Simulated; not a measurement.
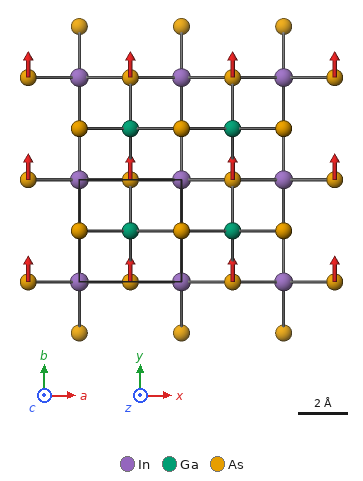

Energy scan for crystalline InGaAs2 (P-4m2), in which As3 (one in each cell of 4 atoms) is moved along Cartesian [0 1 0], all else fixed. The picture shows the reference cell. The red arrows give the direction of positive displacement. The picture is a ball-and-stick view of the cell of the calculation, repeated 2 × 2 × 1 with one cell outlined, seen along the c axis.

Method: DFT PBEsol, scalar-relativistic, plane waves, PAW. Settings: plane-wave cutoff 420 eV; k-point mesh 12 × 12 × 8; occupations gaussian; smearing width 0.15 eV; no spin polarisation. Energies (free energies at the smearing named) are counted from the cell as listed in its source, which wasn't relaxed.

The input:
```yaml
crystal:
  lattice:
    - [4.2250012014, 0.0, 0.0]
    - [0.0, 4.2250012014, 0.0]
    - [0.0, 0.0, 5.962148]
  atoms:
    - { symbol: In, position: [0.0, 0.0, 0.5] }
    - { symbol: Ga, position: [0.5, 0.5, 0.0] }
    - { symbol: As, position: [0.5, 0.0, 0.768475] }
    - { symbol: As, position: [0.0, 0.5, 0.231525] }
basis:
  ecutwfc: 420
kpoints:
  mp_grid: { grid: [12, 12, 8] }
hamiltonian:
  xc: pbesol
scf:
  occupations: { method: gaussian, width: 0.15 }
output:
  forces: true
  stress: true
  eigenvalues: true
```

Launched with:
```bash
dft run input.yaml --threads 2 --pin off --max-ram 5120MiB --backend cpu --events-out ev --progress --plain --runs-dir out
```

**Predict the energy profile (the displacement: −0.10, −0.08, −0.06, −0.04, −0.02, 0.00, 0.02, 0.03, 0.04, 0.05, 0.06, 0.07, 0.08, 0.09, 0.10 Å).**

| displacement (Å) | ΔE (meV/cell) |
| --- | --- |
| −0.10 | 35.7 |
| −0.08 | 22.8 |
| −0.06 | 12.8 |
| −0.04 | 5.7 |
| −0.02 | 1.4 |
| 0.00 | 0.0 |
| 0.02 | 1.4 |
| 0.03 | 3.2 |
| 0.04 | 5.7 |
| 0.05 | 8.9 |
| 0.06 | 12.8 |
| 0.07 | 17.5 |
| 0.08 | 22.8 |
| 0.09 | 28.9 |
| 0.10 | 35.7 |

Points that are alike by symmetry were computed once.

The lowest computed point lies at the displacement 0.00 Å (0.0 meV/cell). At the ends of the scan the energy is 35.7 meV/cell (−0.10 Å) and 35.7 meV/cell (0.10 Å). The curvature at zero is about 7.1 eV/Å². The well is symmetric. At the highest point the shortest interatomic distance is 2.44 Å, against 2.52 Å in the reference. The distortion takes the space group from P-4m2 to Pm.

As a plot (hollow markers are points alike by symmetry):

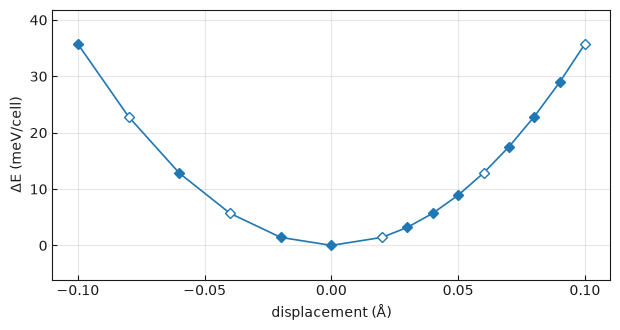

Cost: 10 of the runs behind this (PBEsol single point; inputs of 4 atoms) needed 14 to 55 s of wall time each (median 53 s), on 2 threads of Arm Neoverse V2 or Intel Xeon Platinum 8488C (Sapphire Rapids). The hosts were shared, and the program was a development build.
